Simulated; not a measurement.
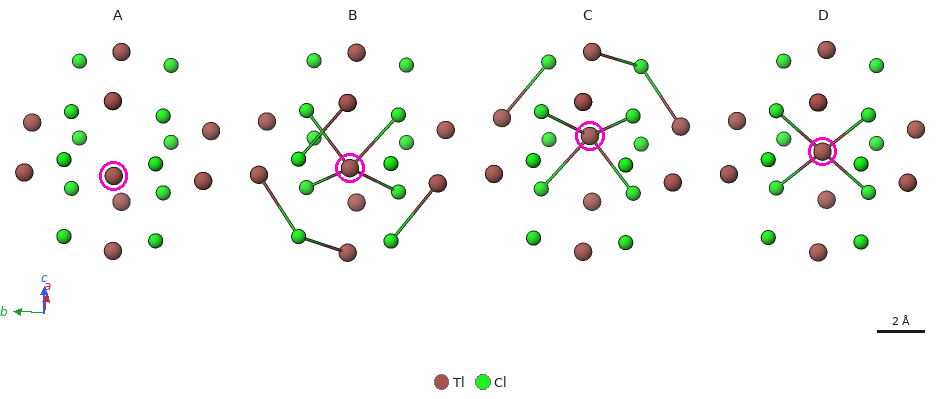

4 geometries from a converged minimum-energy path of a defect cell of composition Tl₇Cl₈ with a Tl vacancy (15 atoms in the cell), shuffled. Style: ball-and-stick. Shown: the atoms within 5.5 Å of the middle of the path, from a free direction. The moving atom is ringed, with any periodic copies. Bonds to atoms that aren't drawn are left out.

Computed with an electronic-structure code, DFT, PAW plane waves, PBE. Settings: plane-wave cutoff 420 eV; k-point mesh 2 × 2 × 2; cold smearing 0.15 eV; 5 movable images; climbing image; force threshold 0.05 eV/Å; iteration limit 40.

> One of them is the converged climbing image. Which?

D. In order along the path, whose images run from 0 to 6: C (image 1, +0.036 eV), D (image 3, +0.217 eV), B (image 5, +0.040 eV), A (image 6, +0.005 eV). It is a vacancy jump: a nearby atom moves into the empty site and leaves its own site empty. A Tl atom travels furthest, 3.80 Å from end to end, along −a, on a straight line. At the highest image its nearest neighbour (Cl) is 2.80 Å away, against 3.26 Å at the start, and the surrounding atoms stand up to 0.23 Å off the mean of their end positions.

Limits of the set-up: the cell has an odd number of electrons but was run without spin polarisation; the k-point mesh may be coarse for a cell with partly filled bands; the periodic images lie only 7.7 Å apart, so the values are limited by the cell's size.

The run behind this (15 atoms in its input) took 5.2 min of wall time on 4 threads of Arm Neoverse V2, with a peak memory of 2.3 GiB. Launch command: `dft run input.yaml --threads 4 --pin off --max-ram 8192MiB --backend cpu --events-out ev --progress --plain --runs-dir out`. The host was shared, so the time is rough. The program was a development build.
